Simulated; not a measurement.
Geometry relaxation, with input and output: Sb$_{2}$Ru (part 2 of 2)

The same run, continued: Sb$_{2}$Ru (6 atoms in the cell); DFT PBE, scalar-relativistic, plane waves, PAW, no spin polarisation; cutoff 420 eV, 6×6×12 k-mesh, Gaussian smearing of 0.01 eV. The structure derives from an entry of the Crystallography Open Database.

Geometry of the input (Å; fractional positions):
```
5.9514  0.0000  0.0000
0.0000  6.6743  0.0000
0.0000  0.0000  3.1790
Sb 0.1812  0.3590  0.0000
Sb 0.8188  0.6410  0.0000
Sb 0.6812  0.1410  0.5000
Sb 0.3188  0.8590  0.5000
Ru 0.0000  0.0000  0.0000
Ru 0.5000  0.5000  0.5000
```

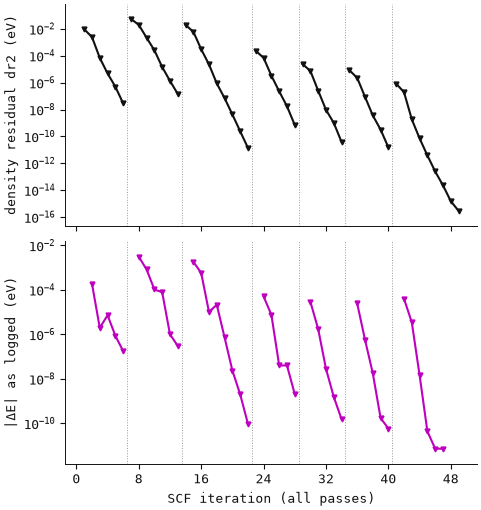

Fig. 1: Convergence of the self-consistent field: density residual dr2 and size of the energy change against the SCF iteration. The dotted lines part the SCF passes of the relaxation: geometry steps, rejected trials and re-solves on a re-selected basis. The 7 passes take 6 to 9 iterations each, 49 in all.

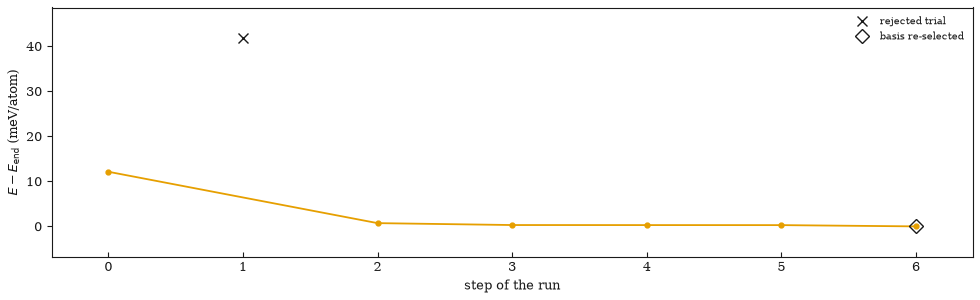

Fig. 2: Progress of the relaxation, step by step (the first geometry is step 0 here and step 1 in the log).

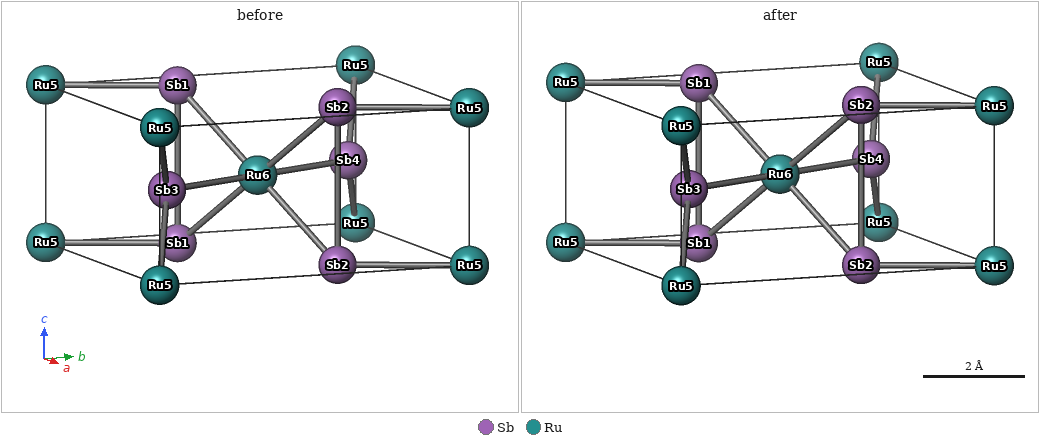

Fig. 3: Before (left) and after (right) the relaxation, at one scale (ball-and-stick view of the cell of the calculation, seen slightly off an axis). Over 5 geometry steps the energy falls by 11.8 meV per atom. Largest force component: 0.14 eV/Å at the start, 0.00087 eV/Å at the end. Pressure: 4.85 GPa at the start and −0.02 GPa at the end. The line search rejected the trial step at point 1 (counted from 0) and went back. The largest moves relative to the cell, 0.011 Å, are those of Sb1, Sb2, Sb3 and Sb4. Ru stays in place. The volume changes by +3.9 %, with a 5.951 → 6.023 Å (+1.2 %), b 6.674 → 6.749 Å (+1.1 %), c 3.179 → 3.226 Å (+1.5 %). Among the contacts that change: Sb1–Sb2 2.863 → 2.918 Å, Sb1–Sb1 3.179 → 3.226 Å, Sb1–Ru6 2.648 → 2.681 Å, Sb1–Ru5 2.628 → 2.652 Å. The space group stays Pnnm (No. 58). A last SCF at the same geometry on a re-selected plane-wave basis shifts the energy by −0.3 meV per atom. (Atoms are counted from 1 in the order of the input.)

```
basis re-selected at this cell: Δ(F+E_penalty+E_count) = -1.690e-3 eV, ΔP = -0.013 GPa vs the last step (what re-selecting the basis moved, of the pressure what is left beyond the Pulay correction that the steps carried, after the strain that the cell walked since its last selection, with what the two solves' SCF thresholds leave and, on support functions, any second-order correction that the steps lacked; it is no measure of the basis error at this ecutwfc). The dense FFT grid was sized anew with the basis: this SCF ran on 45×48×24 points, the steps before it on 40×45×24, so part of this shift can come from that change (see relax.cell in the input reference). This SCF's stress stands 2.44e-2 GPa from its target on what of the cell is left free (relax.cell.stress_tol is 5.00e-2 GPa) and its largest allowed force component is 8.66e-4 eV/Å (relax.f_tol is 5.00e-3 eV/Å): within both
SCF converged after 9 iterations
Free energy (F): -37696.675899 eV
Harris-Foulkes:  -37696.675899 eV  (|F-HF|=1.46e-11)
Internal energy: -37696.675899 eV  (E = F + TS)
E sigma→0 (E₀):  -37696.675899 eV
Entropy (-TS):   -0.000000 eV (-0.000 meV/atom)
Fermi energy:    13.963069 eV
--- Per-component energies (eV) ---
  E_band       = -805.547824
  E_kinetic    = 1862.848088
  E_local      = -9216.591789  (includes V_loc(G=0)·N_el)
  E_nonlocal   = 2144.223916
  E_hartree    = 3852.436795
  E_xc         = -936.230419
  E_vxc        = -865.672285  (∫ρ·V_xc dr)
  E_paw        = -25231.545590  (= ΣΔE_a)
  E_vpaw       = -2435.228984  (= ΣTr[D̂ρ^β])
  E_aug_tail   = -0.000361  (compensation charges beyond the density's cutoff)
  E_ewald      = -10171.816539
  E_smearing   = -0.000000  (= −TS)
  E_closure    = 0.000000  (closes the sum)
  Σ components = -37696.675899   (vs F -37696.675899, Δ=0.00e0)
--- Forces (eV/Å), atoms counted from 1 ---
  atom   1  Sb    -0.00041617    -0.00086616    -0.00000000
  atom   2  Sb     0.00041617     0.00086616     0.00000000
  atom   3  Sb    -0.00041617     0.00086616    -0.00000000
  atom   4  Sb     0.00041617    -0.00086616     0.00000000
  atom   5  Ru    -0.00000000    -0.00000000    -0.00000000
  atom   6  Ru    -0.00000000    -0.00000000     0.00000000
  max |Σ_I F_I| component: 1.30e-18 eV/Å
--- Stress (GPa, compression-positive) ---
       -0.009909       0.000000       0.000000
        0.000000      -0.024426       0.000000
        0.000000       0.000000      -0.012185
  P = ⅓ Tr σ = -0.0155 GPa (-0.155 kbar)
--- Band table (eV; the first three rows and the last of 112) ---
  k-point 0: bands = ["-58.2090", "-58.2089", "-28.3264", "-28.3261", "-28.3058", "-28.3052", "-28.0838", "-28.0832", "-14.9578", "-14.9523", "-14.8840", "-14.8824", "-14.8633", "-14.8502", "-14.8234", "-14.8128", "-14.7882", "-14.7809", "-14.7779", "-14.7726", "-14.7711", "-14.7711", "-14.7645", "-14.7625", "-14.7335", "-14.7164", "-14.6989", "-14.6879", "1.7633", "3.7885", "4.6193", "4.9957", "8.3538", "8.9590", "10.1946", "10.6699", "11.0643", "11.3012", "11.6125", "12.1351", "12.2326", "12.2574", "12.8084", "13.2437", "13.2668", "13.2799", "15.5557", "16.2265", "17.3030", "17.7352", "18.3665", "19.0243", "19.4141", "20.2664", "20.5485", "21.5159"]
  k-point 1: bands = ["-58.2087", "-58.2085", "-28.3259", "-28.3256", "-28.3116", "-28.3110", "-28.0833", "-28.0827", "-14.9516", "-14.9462", "-14.8764", "-14.8748", "-14.8658", "-14.8531", "-14.8248", "-14.8149", "-14.7861", "-14.7826", "-14.7764", "-14.7748", "-14.7737", "-14.7708", "-14.7674", "-14.7620", "-14.7328", "-14.7162", "-14.6985", "-14.6881", "1.8638", "3.8751", "4.6936", "5.0603", "8.4693", "9.0546", "10.2846", "10.5863", "11.1360", "11.1957", "11.5884", "12.1559", "12.3309", "12.3531", "12.7937", "13.1239", "13.2075", "13.2482", "15.3348", "15.7700", "17.3122", "17.4869", "17.8898", "19.1786", "19.2813", "19.4819", "19.6296", "21.9032"]
  k-point 2: bands = ["-58.2077", "-58.2075", "-28.3275", "-28.3270", "-28.3243", "-28.3240", "-28.0818", "-28.0813", "-14.9352", "-14.9303", "-14.8724", "-14.8610", "-14.8555", "-14.8542", "-14.8286", "-14.8205", "-14.7871", "-14.7818", "-14.7800", "-14.7799", "-14.7753", "-14.7709", "-14.7699", "-14.7616", "-14.7309", "-14.7159", "-14.6975", "-14.6886", "2.1627", "4.1272", "4.9115", "5.2484", "8.8014", "9.3385", "10.3768", "10.5133", "10.9836", "11.3564", "11.3684", "12.1755", "12.4922", "12.5460", "12.7226", "12.8465", "13.0401", "13.1626", "14.4070", "15.6335", "16.0619", "17.0212", "17.7866", "18.3129", "18.3647", "19.1917", "20.0812", "20.7401"]
  k-point 111: bands = ["-58.2037", "-58.2037", "-28.3921", "-28.3921", "-28.3178", "-28.3178", "-28.0758", "-28.0758", "-14.8936", "-14.8936", "-14.8761", "-14.8761", "-14.8500", "-14.8500", "-14.8117", "-14.8117", "-14.7993", "-14.7993", "-14.7704", "-14.7704", "-14.7641", "-14.7641", "-14.7359", "-14.7359", "-14.7183", "-14.7183", "-14.6961", "-14.6961", "4.8963", "4.8963", "6.3918", "6.3918", "8.8133", "8.8133", "9.0707", "9.0707", "10.9756", "10.9756", "11.1897", "11.1897", "12.3271", "12.3271", "12.4029", "12.4029", "13.9413", "13.9413", "14.4846", "14.4846", "16.2528", "16.2528", "17.0660", "17.0660", "18.1999", "18.1999", "19.3084", "19.3084"]
--- Relaxed structure (6 steps of the walk, 5 accepted, 1 SCFs on fresh bases) ---
  F+E_penalty+E_count = -37696.67589947 eV   max|allowed force component| = 8.662e-4 eV/Å   (the final SCF, on the basis selected at the relaxed cell)
  cell:  # Å, volume = 131.1509 Å³
    - [6.023453003542174, 0.0, 0.0]
    - [0.0, 6.748841915314089, 0.0]
    - [0.0, 0.0, 3.226238935308132]
  atoms:
    - { symbol: Sb, position: [0.18235133954852656, 0.35771021774330236, 0.0] }
    - { symbol: Sb, position: [0.8176486604514734, 0.6422897822566974, 0.0] }
    - { symbol: Sb, position: [0.6823513395485268, 0.1422897822566975, 0.5000000000000001] }
    - { symbol: Sb, position: [0.3176486604514735, 0.8577102177433025, 0.5000000000000001] }
    - { symbol: Ru, position: [-1.4877705652392637e-19, 0.0, 0.0] }
    - { symbol: Ru, position: [0.5, 0.5, 0.5000000000000001] }
```

Trajectory as extended XYZ (Å, eV, eV/Å), 7 frames, from step=1 to step=7
```
6
Lattice="5.9514 0.0000 0.0000 0.0000 6.6743 0.0000 0.0000 0.0000 3.1790" Properties=species:S:1:pos:R:3:forces:R:3 step=1 energy=-37696.60312 pressure_GPa=4.85
Sb    1.0784    2.3961    0.0000   -0.0198  -0.1449   0.0000
Sb    4.8730    4.2782    0.0000    0.0198   0.1449   0.0000
Sb    4.0541    0.9411    1.5895   -0.0198   0.1449   0.0000
Sb    1.8973    5.7332    1.5895    0.0198  -0.1449   0.0000
Ru    0.0000    0.0000    0.0000    0.0000   0.0000   0.0000
Ru    2.9757    3.3371    1.5895    0.0000   0.0000   0.0000
6
Lattice="6.1440 0.0000 0.0000 0.0000 6.8600 0.0000 0.0000 0.0000 3.3336" Properties=species:S:1:pos:R:3:forces:R:3 step=2 energy=-37696.42457 pressure_GPa=-6.25 accepted=F
Sb    1.1683    2.4227    0.0000   -0.2416   0.3073   0.0000
Sb    4.9757    4.4373    0.0000    0.2416  -0.3073   0.0000
Sb    4.2403    1.0073    1.6668   -0.2416  -0.3073   0.0000
Sb    1.9037    5.8527    1.6668    0.2416   0.3073   0.0000
Ru    0.0000    0.0000    0.0000    0.0000   0.0000   0.0000
Ru    3.0720    3.4300    1.6668    0.0000   0.0000   0.0000
6
Lattice="6.0333 0.0000 0.0000 0.0000 6.7610 0.0000 0.0000 0.0000 3.2319" Properties=species:S:1:pos:R:3:forces:R:3 step=3 energy=-37696.67156 pressure_GPa=-0.56
Sb    1.1058    2.4136    0.0000   -0.0568   0.0562   0.0000
Sb    4.9276    4.3474    0.0000    0.0568  -0.0562   0.0000
Sb    4.1224    0.9669    1.6159   -0.0568  -0.0562   0.0000
Sb    1.9109    5.7941    1.6159    0.0568   0.0562   0.0000
Ru    0.0000    0.0000    0.0000    0.0000   0.0000   0.0000
Ru    3.0167    3.3805    1.6159    0.0000   0.0000   0.0000
6
Lattice="6.0269 0.0000 0.0000 0.0000 6.7454 0.0000 0.0000 0.0000 3.2275" Properties=species:S:1:pos:R:3:forces:R:3 step=4 energy=-37696.67410 pressure_GPa=-0.04
Sb    1.1005    2.4133    0.0000   -0.0139  -0.0017   0.0000
Sb    4.9263    4.3321    0.0000    0.0139   0.0017   0.0000
Sb    4.1139    0.9594    1.6138   -0.0139   0.0017   0.0000
Sb    1.9129    5.7860    1.6138    0.0139  -0.0017   0.0000
Ru    0.0000    0.0000    0.0000    0.0000   0.0000   0.0000
Ru    3.0134    3.3727    1.6138    0.0000   0.0000   0.0000
6
Lattice="6.0258 0.0000 0.0000 0.0000 6.7505 0.0000 0.0000 0.0000 3.2241" Properties=species:S:1:pos:R:3:forces:R:3 step=5 energy=-37696.67416 pressure_GPa=-0.02
Sb    1.0982    2.4149    0.0000    0.0043  -0.0033   0.0000
Sb    4.9275    4.3357    0.0000   -0.0043   0.0033   0.0000
Sb    4.1111    0.9604    1.6121    0.0043   0.0033   0.0000
Sb    1.9146    5.7901    1.6121   -0.0043  -0.0033   0.0000
Ru    0.0000    0.0000    0.0000    0.0000   0.0000   0.0000
Ru    3.0129    3.3753    1.6121    0.0000   0.0000   0.0000
6
Lattice="6.0235 0.0000 0.0000 0.0000 6.7488 0.0000 0.0000 0.0000 3.2262" Properties=species:S:1:pos:R:3:forces:R:3 step=6 energy=-37696.67421 pressure_GPa=-0.00
Sb    1.0984    2.4141    0.0000   -0.0006  -0.0010   0.0000
Sb    4.9251    4.3347    0.0000    0.0006   0.0010   0.0000
Sb    4.1101    0.9603    1.6131   -0.0006   0.0010   0.0000
Sb    1.9133    5.7886    1.6131    0.0006  -0.0010   0.0000
Ru    0.0000    0.0000    0.0000    0.0000   0.0000   0.0000
Ru    3.0117    3.3744    1.6131    0.0000   0.0000   0.0000
6
Lattice="6.0235 0.0000 0.0000 0.0000 6.7488 0.0000 0.0000 0.0000 3.2262" Properties=species:S:1:pos:R:3:forces:R:3 step=7 energy=-37696.67590 pressure_GPa=-0.02
Sb    1.0984    2.4141    0.0000   -0.0004  -0.0009   0.0000
Sb    4.9251    4.3347    0.0000    0.0004   0.0009   0.0000
Sb    4.1101    0.9603    1.6131   -0.0004   0.0009   0.0000
Sb    1.9133    5.7886    1.6131    0.0004  -0.0009   0.0000
Ru    0.0000    0.0000    0.0000    0.0000   0.0000   0.0000
Ru    3.0117    3.3744    1.6131    0.0000   0.0000   0.0000
```

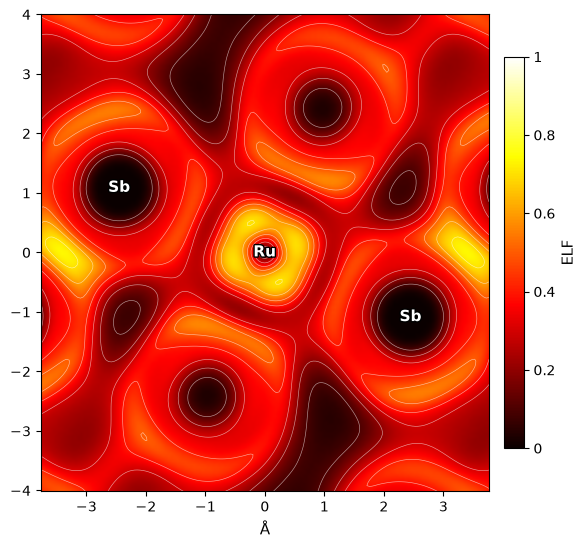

Fig. 4: ELF on the (111) plane of the conventional cell. Sb–Ru (2.68 Å): the ELF is about 0.40 at the midpoint. The strong features right at Ru lie inside the PAW spheres (semicore, d or f shells) and say nothing about bonding. In a PAW calculation such maps are meaningful between the atoms, not at the nuclei.

Summary

- outcome: converged
- space group (tolerance 0.01 Å): Pnnm (58)
- electrons treated: 92
- free energy: −37696.6759 eV
- Fermi energy: 13.963 eV
- gap on the k-point mesh: 0.04 eV
- pressure: −0.02 GPa
- final volume: 131.15 Å³
- largest force (length of the vector) at the end: 0.001 eV/Å
- final cell: a = 6.023 Å, b = 6.749 Å, c = 3.226 Å, α = 90.00°, β = 90.00°, γ = 90.00°
- wall time: 3.2 min (CPU time 12 min)
- peak memory: 0.9 GiB
